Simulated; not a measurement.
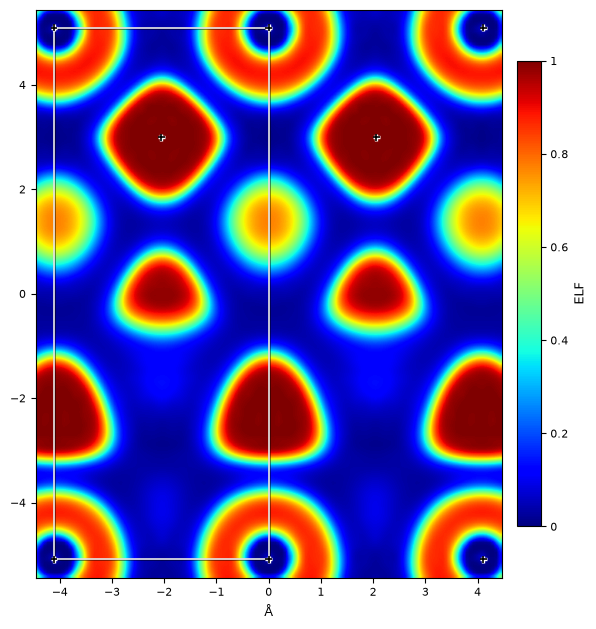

The ELF on a plane through atoms (crosses mark nuclei in the plane).

Computed with DFT PBEsol, scalar-relativistic, plane waves, PAW.

Candidates:
A. BaH2, a = 6.64 Å, b = 4.11 Å, c = 7.71 Å, α = 90.00°, β = 90.00°, γ = 90.00°. Space group Pnma.
B. GaGeTe, a = 4.05 Å, b = 4.05 Å, c = 34.93 Å, α = 90.00°, β = 90.00°, γ = 120.00°. Space group R-3m; a cell that goes back to a database of computed crystals (as listed there, or changed since), not necessarily the ambient phase.
C. ZrSe3, a = 5.15 Å, b = 3.59 Å, c = 8.96 Å, α = 90.00°, β = 98.01°, γ = 90.00°. Space group P2₁/m; changed on purpose from its base cell (volume × 0.88, shape and atoms relaxed); computed pressure about 5 GPa in this cell.

### Which candidate gave the map?

Candidate A: BaH2 on the (101) plane of the conventional cell, which holds Ba and H.

Time and hardware: 3 timed runs behind this (inputs of 6 to 12 atoms) took 37 s to 2.8 min of wall time each, on 2 to 8 threads of various AMD EPYC and Intel Xeon processors. The hosts were shared, so the times are rough. The program was a development build.
